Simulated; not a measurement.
# Run report: WSeS, band-structure calculation (part 2 of 2)

Continued. System: WSeS (P-6m2, 6 atoms in the cell). Method: DFT, HSE06, plane waves, PAW, no spin polarisation; cutoff 420 eV, 6×6×2 k-mesh, fixed occupations. The structure derives from a Materials Project entry. The geometry comes from this level: r2scan-rvv10 (a point of a series of strains). It belongs to a series of runs on one base structure; here: hydrostatic strain +1.9%.

### Output, continued
```
--- Per-component energies (eV) ---
  E_band       = -1293.343827
  E_kinetic    = 1345.655474
  E_local      = -10212.024126  (includes V_loc(G=0)·N_el)
  E_nonlocal   = -1132.335383
  E_hartree    = 4771.281288
  E_xc         = -747.840169
  E_vxc        = -676.648692  (∫ρ·V_xc dr)
  E_exx        = -240.152223  (= α·E_x^exact, valence–valence)
  E_paw        = -22096.851135  (= ΣΔE_a)
  E_vpaw       = 319.752482  (= ΣTr[D̂ρ^β])
  E_aug_tail   = -0.001304  (compensation charges beyond the density's cutoff)
  E_ewald      = -5201.444115
  E_core_change = -8.174333  (= ΣΔE_core)
  E_smearing   = -0.000000  (= −TS)
  E_closure    = 0.000000  (closes the sum)
  Σ components = -33521.886025   (vs F -33521.886025, Δ=-7.28e-12)
--- Forces (eV/Å), atoms counted from 1 ---
  atom   1  W      0.00000000     0.00000000    -0.00006052
  atom   2  W     -0.00000000    -0.00000000    -0.00000185
  atom   3  Se    -0.00000000     0.00000000    -0.25874465
  atom   4  Se     0.00000000    -0.00000000     0.25885985
  atom   5  S      0.00000000    -0.00000000     0.27525950
  atom   6  S     -0.00000000     0.00000000    -0.27537393
  max |Σ_I F_I| component: 6.16e-5 eV/Å
--- Stress (GPa, compression-positive) ---
       -6.322734       0.000000      -0.000000
        0.000000      -6.322734       0.000000
       -0.000000       0.000000      -1.101857
  P = ⅓ Tr σ = -4.5824 GPa (-45.824 kbar)
--- Band table (eV; the first three rows and the last of 14) ---
  k-point 0: bands = ["-68.0429", "-67.1583", "-40.7669", "-40.7669", "-40.7665", "-40.7665", "-40.7294", "-40.7294", "-40.7281", "-40.7281", "-40.7144", "-40.7121", "-30.8485", "-30.7640", "-30.7640", "-30.0501", "-29.8815", "-29.8815", "-6.2206", "-5.6496", "-4.4436", "-4.1320", "2.9058", "3.9207", "6.3711", "6.3711", "7.1240", "7.7725", "7.7725", "7.9525", "7.9525", "9.1517", "9.2917", "9.2917", "9.8991", "10.8388", "13.2794", "13.2794", "13.5270", "13.5270", "14.3335"]
  k-point 1: bands = ["-68.0429", "-67.1583", "-40.7669", "-40.7669", "-40.7665", "-40.7665", "-40.7293", "-40.7293", "-40.7281", "-40.7281", "-40.7144", "-40.7121", "-30.8485", "-30.7640", "-30.7640", "-30.0501", "-29.8815", "-29.8815", "-6.2146", "-5.6676", "-4.3439", "-4.2228", "3.0891", "3.6390", "6.3711", "6.3711", "7.7721", "7.7721", "7.8594", "7.9532", "7.9532", "8.1198", "9.2914", "9.2914", "10.5654", "10.5660", "13.2788", "13.2788", "13.5295", "13.5295", "14.3357"]
  k-point 2: bands = ["-68.0394", "-67.1548", "-40.7667", "-40.7667", "-40.7657", "-40.7653", "-40.7296", "-40.7296", "-40.7288", "-40.7282", "-40.7138", "-40.7115", "-30.8409", "-30.8351", "-30.7820", "-30.0353", "-29.9581", "-29.8994", "-5.7968", "-5.1994", "-4.2759", "-3.9451", "3.4151", "4.4615", "5.4149", "6.3106", "6.7799", "6.7838", "7.1877", "7.2924", "8.3830", "8.4351", "8.6247", "9.3821", "9.6876", "10.1169", "12.9795", "13.1712", "13.2615", "13.7180", "14.0248"]
  k-point 13: bands = ["-68.0271", "-67.1425", "-40.7650", "-40.7638", "-40.7637", "-40.7634", "-40.7314", "-40.7304", "-40.7295", "-40.7292", "-40.7120", "-40.7094", "-30.9831", "-30.9663", "-30.7879", "-30.0989", "-30.0829", "-29.9825", "-3.9545", "-3.6174", "-3.0908", "-2.9758", "3.7678", "4.0656", "4.6007", "4.7109", "5.0832", "5.4086", "5.7564", "6.1387", "6.6814", "6.9682", "7.4305", "7.9348", "9.8692", "10.6858", "11.6941", "12.7795", "14.1357", "14.2396", "14.5134"]
```

### File bands.tsv
```
# k_distance	band_0	band_1	band_2	band_3	band_4	band_5	band_6	band_7	band_8	band_9	band_10	band_11	band_12	band_13	band_14	band_15	band_16	band_17	band_18	band_19	band_20	band_21	band_22	band_23	band_24	band_25	band_26	band_27	band_28	band_29	band_30	band_31	band_32	band_33	band_34	band_35	band_36	band_37	band_38	band_39	band_40
# fermi_ev = 10.838820
# lock_threshold_ev = 1e-6
# [0, 0, 0] at k_distance = 0.000000
# [0.5, 0, 0] at k_distance = 1.101250
# [0.3333333333, 0.3333333333, 0] at k_distance = 1.737057
# [0, 0, 0.5] at k_distance = 3.031186
# [0.5, 0, 0.5] at k_distance = 4.132436
# [0.3333333333, 0.3333333333, 0.5] at k_distance = 4.768243
# levels_relative_to = fermi_ev
# free_energy_ev = -33521.886025
# largest_residual_norms_ev = 5.232e-5 4.645e-5 1.806e-4 1.807e-4 1.577e-4 1.578e-4 1.347e-4 1.259e-4 1.277e-4 1.271e-4 1.397e-4 1.478e-4 6.327e-5 7.486e-5 7.491e-5 8.519e-5 7.812e-5 7.893e-5 9.362e-5 2.500e-4 2.564e-4 4.394e-4 4.013e-4 7.004e-4 8.039e-4 9.322e-4 6.316e-4 8.819e-4 6.947e-4 8.635e-4 8.657e-4 7.782e-4 1.207e-3 1.208e-3 1.109e-3 1.244e-3 1.031e-3 1.006e-3 1.210e-3 1.221e-3 1.111e-3
0.000000	-78.881722	-77.997146	-51.605720	-51.605720	-51.605321	-51.605321	-51.568172	-51.568172	-51.566879	-51.566879	-51.553197	-51.550885	-41.687316	-41.602776	-41.602776	-40.888957	-40.720319	-40.720319	-17.059449	-16.488396	-15.282444	-14.970808	-7.933030	-6.918098	-4.467674	-4.467674	-3.714824	-3.066284	-3.066284	-2.886300	-2.886300	-1.687095	-1.547167	-1.547167	-0.939732	0.000000	2.440537	2.440537	2.688158	2.688158	3.494645
1.101250	-78.867630	-77.983083	-51.606016	-51.604964	-51.600935	-51.600594	-51.569740	-51.569040	-51.568954	-51.567478	-51.550976	-51.548449	-41.905419	-41.674783	-41.633221	-41.021432	-40.828514	-40.791460	-15.076846	-14.589134	-14.260483	-14.007061	-7.923503	-7.295832	-6.340706	-5.923666	-5.870541	-4.866946	-4.863666	-3.567612	-3.096251	-2.804758	-2.662225	-1.917580	-1.355489	-1.275190	2.141028	2.592226	2.925992	3.297367	3.696919
1.737057	-78.865883	-77.981353	-51.603836	-51.602586	-51.602518	-51.602268	-51.570225	-51.569255	-51.568340	-51.568038	-51.550796	-51.548227	-41.821921	-41.805113	-41.626659	-40.937682	-40.921696	-40.821292	-14.793322	-14.456205	-13.929667	-13.814567	-7.072888	-6.777988	-6.223136	-6.160431	-5.776702	-5.335899	-5.074264	-4.473647	-4.432969	-4.075176	-3.257253	-2.842991	-0.971987	-0.141388	0.854420	1.940686	2.922258	3.628141	3.919277
3.031186	-78.881721	-77.997145	-51.605720	-51.605720	-51.605319	-51.605319	-51.568169	-51.568169	-51.566878	-51.566878	-51.553197	-51.550880	-41.687295	-41.602770	-41.602770	-40.888935	-40.720316	-40.720316	-17.053392	-16.506371	-15.182718	-15.061597	-7.749712	-7.199792	-4.467676	-4.467676	-3.066760	-3.066760	-2.979375	-2.885637	-2.885637	-2.719006	-1.547463	-1.547463	-0.273460	-0.272848	2.439930	2.439930	2.690723	2.690723	3.496855
4.132436	-78.867631	-77.983086	-51.606016	-51.604965	-51.600935	-51.600596	-51.569739	-51.569041	-51.568959	-51.567479	-51.550974	-51.548452	-41.905422	-41.674790	-41.633229	-41.021440	-40.828530	-40.791468	-15.076495	-14.590805	-14.258247	-14.007969	-7.911247	-7.314537	-6.343390	-6.090976	-5.632940	-4.918797	-4.866655	-3.570607	-3.100088	-2.799840	-2.689882	-1.892061	-1.360222	-1.278286	2.140225	2.601674	2.924391	3.322213	3.841141
4.768243	-78.865885	-77.981355	-51.603836	-51.602588	-51.602520	-51.602268	-51.570225	-51.569258	-51.568345	-51.568038	-51.550799	-51.548231	-41.821928	-41.805122	-41.626681	-40.937690	-40.921711	-40.821330	-14.793305	-14.456230	-13.929620	-13.814629	-7.071007	-6.773189	-6.238086	-6.127958	-5.755615	-5.430204	-5.082445	-4.700151	-4.157378	-3.870603	-3.408352	-2.904013	-0.969604	-0.152985	0.855278	1.940728	3.296857	3.400798	3.674562
```

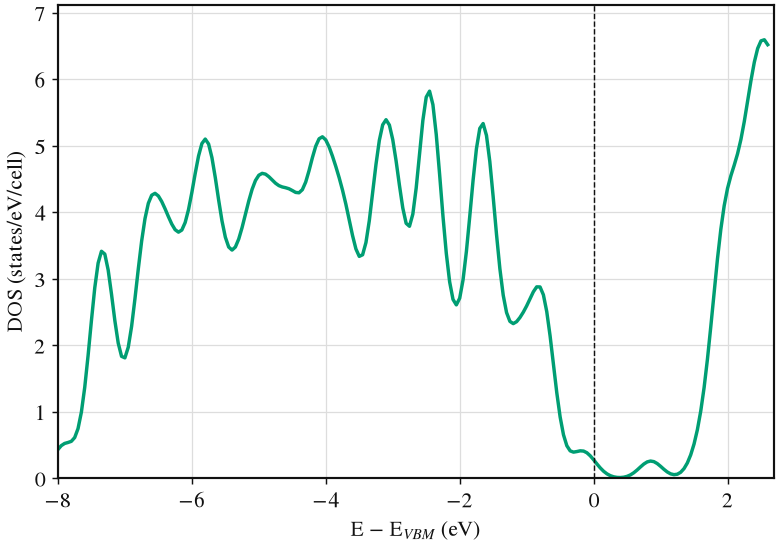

Figure 1. Density of states (the curve is built from the levels of the k mesh with Gaussians 0.4 eV wide, which also blur the band edges), with energies from the valence-band top. There is a gap of 0.85 eV on the k-point mesh. Small ripples come from the finite k-point mesh.

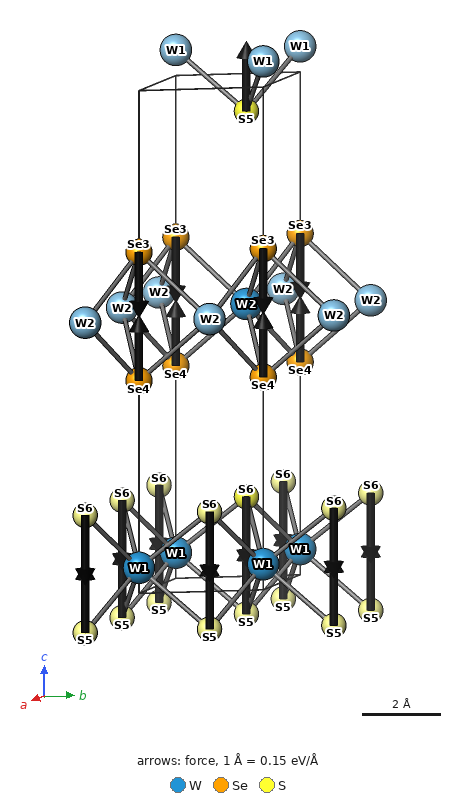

Figure 2. Forces on the atoms as black arrows (ball-and-stick view of the cell of the calculation, seen slightly off an axis; neighbours outside the cell are drawn fainter; atoms are numbered from 1 in the order of the input). The largest act on S5, S6 (0.28 eV/Å); Se3, Se4 (0.26 eV/Å). The geometry is not a stationary point of this energy.

This output came from the following input.

### The input
```yaml
crystal:
  lattice:
    - [3.2940739019, 0.0, 0.0]
    - [-1.647036951, 2.852751681, 0.0]
    - [0.0, 0.0, 13.0709850946]
  atoms:
    - { symbol: W, position: [0.0, 0.0, 0.0509440621] }
    - { symbol: W, position: [0.3333333333, 0.6666666667, 0.5509239424] }
    - { symbol: Se, position: [0.0, 0.0, 0.678670452] }
    - { symbol: Se, position: [0.0, 0.0, 0.4231773863] }
    - { symbol: S, position: [0.3333333333, 0.6666666667, -0.0657463548] }
    - { symbol: S, position: [0.3333333333, 0.6666666667, 0.1676345022] }
kpoints:
  mp_grid: { grid: [6, 6, 2] }
  band_path:
    path:
      - [0.0, 0.0, 0.0]
      - [0.5, 0.0, 0.0]
      - [0.3333333333, 0.3333333333, 0.0]
      - [0.0, 0.0, 0.5]
      - [0.5, 0.0, 0.5]
      - [0.3333333333, 0.3333333333, 0.5]
    npoints: 1
hamiltonian:
  xc: hse06
scf:
  occupations: { method: fixed }
  n_extra_bands: 5
output:
  forces: true
  stress: true
  eigenvalues: true
```

Launched with:
```bash
dft run input.yaml --threads 4 --pin off --max-ram 4608MiB --backend cpu --events-out ev --progress --plain --runs-dir out
```

### Key numbers

- outcome: converged
- space group (tolerance 0.01 Å): P-6m2 (187)
- electrons treated: 72
- free energy: −33521.8860 eV
- Fermi energy: 10.839 eV
- gap on the k-point mesh: 0.85 eV
- pressure: −4.58 GPa
- largest force (length of the vector): 0.275 eV/Å
- hardware: 4 threads of AMD EPYC (Zen 3), 32 GiB of memory available, shared host
- wall time: 1.9 min (CPU time 7.2 min)
- peak memory: 2.7 GiB

### Remarks

Warnings of the run: the exchange loop's threshold is looser than advised for the stress; the SCF threshold is looser than advised for the printed stress. Spin–orbit coupling is left out, which matters for W.
